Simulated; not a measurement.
**GaP: a changed input and its effect**

System: GaP (Imm2, 2 atoms in the cell).
Method of the first run: DFT PBE, scalar-relativistic, plane waves, PAW, no spin polarisation.

The structure derives from an entry of the Crystallography Open Database. Text and figures count atoms from 1; the logs count them from 0 in places.

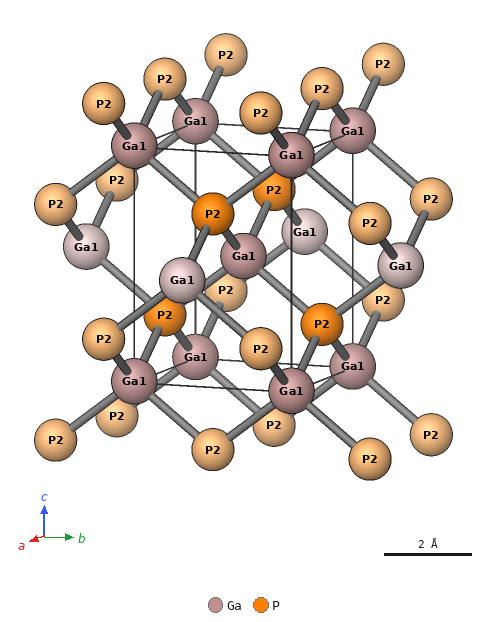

**Figure 1.** The structure as given in the input (ball-and-stick view of the cell 2 times as large as that of the calculation, set on its symmetry axes, seen slightly off an axis; neighbours outside the cell are drawn fainter; atoms are numbered from 1 in the order of the input). Near neighbours in the crystal (not all of them lie inside the picture): Ga has 4 P at 2.32 to 2.45 Å; P has 4 Ga at 2.32 to 2.45 Å.

## Input file, the first run
```yaml
crystal:
  lattice:
    - [0.0, 2.7525368124, 2.7525368124]
    - [2.7525368124, 0.0, 2.7525368124]
    - [2.7525368124, 2.7525368124, 0.0]
  atoms:
    - { symbol: Ga, position: [-0.0060522384, -0.0060522384, 0.0060522384] }
    - { symbol: P, position: [0.763623796, 0.763623796, 0.736376204] }
basis:
  ecutwfc: 420
kpoints:
  mp_grid: { grid: [8, 8, 8] }
hamiltonian:
  xc: pbe
scf:
  occupations: { method: gaussian, width: 0.05 }
output:
  forces: true
  stress: true
  eigenvalues: true
```

Command:
```bash
dft run input.yaml --threads 2 --pin off --max-ram 5120MiB --backend cpu --events-out ev --progress --plain --runs-dir out
```

Hardware: 2 threads of Intel Xeon (Sapphire Rapids), 192 GiB of memory available, shared host.

## Output, shortened to warnings, some set-up lines, iterations and results (the first run)
```
Basis set: ecut = 420 eV, 869 PW (Γ), exchange–correlation on 54×54×54 points (8 copies of the dense FFT grid, shifted against one another)
Symmetry: 4 space group operations
k-points: 95 of 512 (time reversal used)
Initial density: superposition of atomic densities (neutral atoms: chi_scale 0, normalization atom), corrected by the library's trained network
[...]
SCF iter   1: F=—  HF=-4539.503619 eV  |F-HF|=—  |Δ(HF+E_count)|=         —  Δρ=1.53e-3  dr2=1.30e-3  ethr=1.77e-3  ⟨swp⟩=6.3  Hψ=8130  notcnv=0
SCF iter   2: F=—  HF=-4539.502757 eV  |F-HF|=—  |Δ(HF+E_count)|=   8.62e-4  Δρ=1.19e-3  dr2=4.26e-4  ethr=7.24e-6  ⟨swp⟩=2.3  Hψ=3058  notcnv=0
SCF iter   3: F=—  HF=-4539.502582 eV  |F-HF|=—  |Δ(HF+E_count)|=   1.75e-4  Δρ=3.81e-4  dr2=5.27e-5  ethr=2.36e-6  ⟨swp⟩=2.0  Hψ=1992  notcnv=0
SCF iter   4: F=—  HF=-4539.502628 eV  |F-HF|=—  |Δ(HF+E_count)|=   4.60e-5  Δρ=1.15e-4  dr2=3.86e-6  ethr=2.93e-7  ⟨swp⟩=2.1  Hψ=2045  notcnv=0
SCF iter   5: F=—  HF=-4539.502629 eV  |F-HF|=—  |Δ(HF+E_count)|=   1.33e-6  Δρ=3.04e-5  dr2=4.04e-7  ethr=2.14e-8  ⟨swp⟩=2.0  Hψ=2091  notcnv=0
SCF iter   6: F=-4539.502630 eV  HF=-4539.502630 eV  |F-HF|=2.14e-8  |Δ(HF+E_count)|=   4.61e-7  Δρ=9.93e-6  dr2=2.48e-8  ethr=5.56e-10  ⟨swp⟩=7.0  Hψ=6649  notcnv=0
SCF 1 converged in 6 iterations: F = -4539.502630 eV  dr2 = 2.48e-8
SCF converged after 6 iterations
Free energy (F): -4539.502630 eV
Harris-Foulkes:  -4539.502630 eV  (|F-HF|=2.14e-8)
Internal energy: -4539.502630 eV  (E = F + TS)
E sigma→0 (E₀):  -4539.502630 eV
Fermi energy:    7.584122 eV
--- Per-component energies (eV) ---
  E_band       = -63.953763
  E_kinetic    = 185.464909
  E_local      = -2221.186742  (includes V_loc(G=0)·N_el)
  E_nonlocal   = 458.813370
  E_hartree    = 1025.327305
  E_xc         = -130.347187
  E_vxc        = -118.452255  (∫ρ·V_xc dr)
  E_paw        = -2558.490843  (= ΣΔE_a)
  E_vpaw       = -419.241146  (= ΣTr[D̂ρ^β])
  E_aug_tail   = -0.000090  (compensation charges beyond the density's cutoff)
  E_ewald      = -1299.083352
  E_smearing   = -0.000000  (= −TS)
  E_closure    = -0.000000  (closes the sum)
  Σ components = -4539.502630   (vs F -4539.502630, Δ=0.00e0)
--- Forces (eV/Å), atoms counted from 1 ---
  atom   1  Ga    -0.00000000    -0.00000000     1.00606612
  atom   2  P      0.00000000    -0.00000000    -1.00607422
  max |Σ_I F_I| component: 8.10e-6 eV/Å
--- Stress (GPa, compression-positive) ---
        0.565529       2.802812       0.000000
        2.802812       0.565529       0.000000
        0.000000       0.000000       0.119023
  P = ⅓ Tr σ = 0.4167 GPa (4.167 kbar)
```

The input of the second run differs as follows (lines with − go, lines with + come):
```diff
+  max_iter: 75
+magnetization:
+  spin_polarized: true
+  initial_magnetization: 1
```

Predict how the results change.

The energy is the same within 0.01 meV per atom. With spin allowed, the absolute moment of the cell comes to 0.00 μB. The SCF takes 15 iterations against 6. On the same kind of shared host the second run took about 4.8 times as long. The two runs start from different initial densities, which also moves the count.

## Output, shortened to warnings, some set-up lines, iterations and results (the second run)
```
WARN: the starting moments were not kept: the SCF closed with an absolute magnetisation of 3.6e-6 μB, where they sum to 1 μB in size (2 sites). That is at most 0.1 of that sum. Measured as dr2_m measures the in/out step, that magnetisation stands 1.3e-12 eV from none, at or under the dr2_threshold of 1.0e-7 eV: it is no larger than a step whose dr2_m would equal this threshold. The system may …
Basis set: ecut = 420 eV, 869 PW (Γ), exchange–correlation on 54×54×54 points (8 copies of the dense FFT grid, shifted against one another)
Symmetry: 4 space group operations
k-points: 95 of 512 (time reversal used)
Initial density: superposition of atomic densities (chi_scale 0.1, normalization cell)
[...]
SCF iter   1: F=—  HF=-4538.066965 eV  |F-HF|=—  |Δ(HF+E_count)|=         —  Δρ=4.04e-2 (↑4.04e-2 ↓3.85e-2)  dr2=5.17e-1  dr2_m=4.90e-1  M=1.000 μB ∫|m|=1.000 μB  β_m=1.00  …
SCF iter   2: F=—  HF=-4539.380641 eV  |F-HF|=—  |Δ(HF+E_count)|=         —  Δρ=2.58e-2 (↑2.07e-2 ↓2.58e-2)  dr2=6.37e-1  dr2_m=7.96e-2  M=0.000 μB ∫|m|=0.079 μB  β_m=0.30  …
SCF iter   3: F=—  HF=-4539.387191 eV  |F-HF|=—  |Δ(HF+E_count)|=   6.55e-3  Δρ=1.62e-2 (↑1.43e-2 ↓1.62e-2)  dr2=1.64e-1  dr2_m=4.00e-2  M=0.000 μB ∫|m|=0.059 μB  β_m=0.30  …
SCF iter   4: F=—  HF=-4539.434601 eV  |F-HF|=—  |Δ(HF+E_count)|=   4.74e-2  Δρ=8.97e-3 (↑8.97e-3 ↓8.38e-3)  dr2=2.34e-2  dr2_m=1.98e-2  M=0.000 μB ∫|m|=0.047 μB  β_m=0.30  …
SCF iter   5: F=—  HF=-4539.468851 eV  |F-HF|=—  |Δ(HF+E_count)|=   3.43e-2  Δρ=5.26e-3 (↑5.26e-3 ↓4.90e-3)  dr2=4.20e-4  dr2_m=9.73e-3  M=0.000 μB ∫|m|=0.038 μB  β_m=0.30  …
[... 6 lines ...]
SCF iter  12: F=—  HF=-4539.502630 eV  |F-HF|=—  |Δ(HF+E_count)|=   2.56e-6  Δρ=7.24e-6 (↑6.58e-6 ↓7.24e-6)  dr2=1.18e-7  dr2_m=1.80e-9  M=0.000 μB ∫|m|=0.000 μB  β_m=0.72  …
SCF iter  13: F=—  HF=-4539.502630 eV  |F-HF|=—  |Δ(HF+E_count)|=   5.30e-8  Δρ=3.22e-6 (↑3.22e-6 ↓1.43e-6)  dr2=2.65e-9  dr2_m=1.75e-9  M=0.000 μB ∫|m|=0.000 μB  β_m=0.73  …
SCF iter  14: F=—  HF=-4539.502630 eV  |F-HF|=—  |Δ(HF+E_count)|=   1.77e-9  Δρ=8.71e-7 (↑4.91e-7 ↓8.71e-7)  dr2=4.00e-10  dr2_m=8.71e-11  M=0.000 μB ∫|m|=0.000 μB  β_m=0.63  …
SCF iter  15: F=-4539.502630 eV  HF=-4539.502630 eV  |F-HF|=2.91e-11  |Δ(HF+E_count)|=    0.00e0  Δρ=1.54e-7 (↑1.44e-7 ↓1.54e-7)  dr2=1.48e-12  dr2_m=8.28e-12  M=0.000 μB …
SCF 1 converged in 15 iterations: F = -4539.502630 eV  dr2 = 1.48e-12
WARN: the starting moments were not kept: the SCF closed with an absolute magnetisation of 3.6e-6 μB, where they sum to 1 μB in size (2 sites). That is at most 0.1 of that sum. Measured as dr2_m measures the in/out step, that magnetisation stands 1.3e-12 eV from none, at or under the dr2_threshold …
SCF converged after 15 iterations
Magnetization: 0.0000 μB (9.0000 up, 9.0000 down)
Absolute magnetization: 0.0000 μB (∫|ρ↑−ρ↓|, with the PAW one-centre terms)
Spin contamination: 0.0000 ħ² per cell (⟨S²⟩ above its minimum at these occupations)
Per-site moments (μB) at R_I (Å): [(-1.8877158842012832e-7, 0.958201864052286), (4.970482364839721e-7, 0.958201864052286)]
Free energy (F): -4539.502630 eV
Harris-Foulkes:  -4539.502630 eV  (|F-HF|=2.91e-11)
Internal energy: -4539.502630 eV  (E = F + TS)
E sigma→0 (E₀):  -4539.502630 eV
Fermi energy:    7.584105 eV
--- Per-component energies (eV) ---
  E_band       = -63.951423
  E_kinetic    = 185.465009
  E_local      = -2221.183145  (includes V_loc(G=0)·N_el)
  E_nonlocal   = 458.813472
  E_hartree    = 1025.324147
  E_xc         = -130.347212
  E_vxc        = -118.452308  (∫ρ·V_xc dr)
  E_paw        = -2558.491459  (= ΣΔE_a)
  E_vpaw       = -419.242645  (= ΣTr[D̂ρ^β])
[...]
```

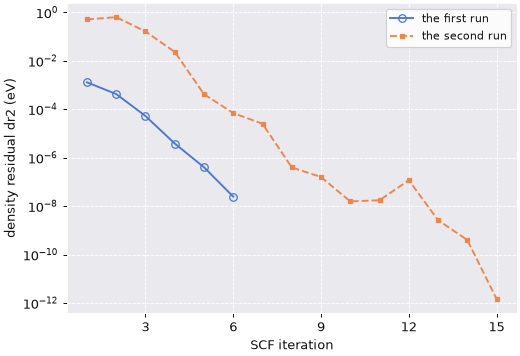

**Figure 2.** Convergence of the two runs: density residual dr2 against the SCF iteration. The first run takes 6 iterations in all, and the second run takes 15.

## The two runs side by side

```tsv
quantity	the first run	the second run
outcome	converged	converged
free energy per atom (eV)	−2269.7513	−2269.7513
gap on the mesh (eV)	1.17	1.17
pressure (GPa)	0.42	0.42
largest force (eV/Å)	1.006	1.006
SCF iterations	6	15
irreducible k-points	95	95
plane waves at Γ	869	869
net moment of the cell (μB)	–	0.00
absolute moment of the cell (μB)	–	0.00
wall time (shared host)	2.6 s	13 s
```

For the second run: The input was spoiled on purpose: a spin that needn't suit the system (`magnetization`). It hardly changed the energy here: the run converged to that of the sound run within 1 meV per atom. Warnings: starting moments were lost or changed.
